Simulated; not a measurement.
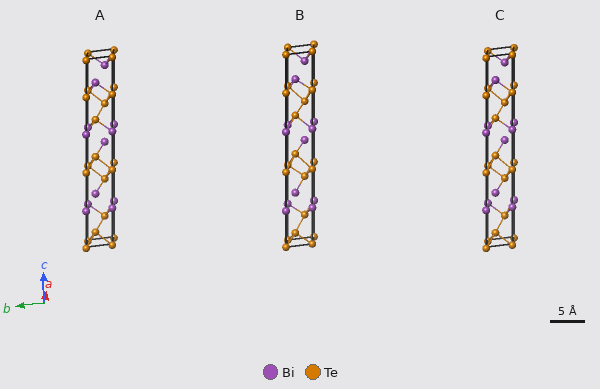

3 geometries from one relaxation of a crystal of Bi$_{2}$Te$_{3}$ (set up in R3m) (coarse preliminary run), in shuffled order. Style: ball-and-stick. Shown: the conventional cell (3 times the calculation's cell), from a free direction. Lengths and directions refer to the drawn axes.

The calculation used DFT PBEsol, scalar-relativistic, plane waves, PAW. (plane-wave cutoff 420 eV; k-point mesh 6 × 6 × 6; occupations gaussian; smearing width 0.1 eV; no spin polarisation; cell and atoms relaxed; force threshold 0.05 eV/Å; at most 80 steps)

Put them in the order of the run, from the start to the converged end.

B, C, A. They are steps 0, 1, 5, at +52.5 meV per atom, +8.3 meV per atom relative to the last. Over 4 accepted moves (5 points after the start) the energy falls by 52.5 meV per atom. The largest force component goes from 1.2 to 0.035 eV/Å. Pressure: −0.81 GPa at the start and 0.00 GPa at the end. The SCF was repeated once at an unchanged geometry on a basis and grid sized afresh for the cell, which shifted the energy by 0.2 meV per atom at most. The atom that moves furthest relative to the cell is a Te atom (0.18 Å along −c). By element the largest moves are Te 0.18 Å, Bi 0.08 Å. Cell: a = b 4.417 → 4.390 Å (−0.6 %), c 29.840 → 29.119 Å (−2.4 %). Volume −3.6 %. Near-neighbour distances that change, for instance: Te–Te 3.446 → 3.216 Å, Bi–Te 3.271 → 3.101 Å, Te–Te 3.043 → 3.213 Å, Bi–Te 3.027 → 3.099 Å. Bond angles that change, for instance: Te–Te–Te 93.0° → 86.2°, Bi–Te–Bi 84.9° → 90.1°, Te–Bi–Te 84.9° → 90.1°. The space group (tolerance 0.01 Å) goes from R3m (No. 160) to R-3m (No. 166).

Limits of the set-up: without a dispersion correction the spacing of layers or molecules that only dispersion holds together is unreliable.

A run of the PBEsol cell relaxation behind this (5 atoms in its input) took 2.8 min of wall time on one thread of Intel Xeon Platinum 8259CL (Skylake/Cascade Lake), with a peak memory of 0.57 GiB. The command was `dft run input.yaml --threads 1 --pin off --max-ram 2560MiB --backend cpu --events-out ev --progress --plain --runs-dir out`. The host was shared with other jobs. The program was a development build.
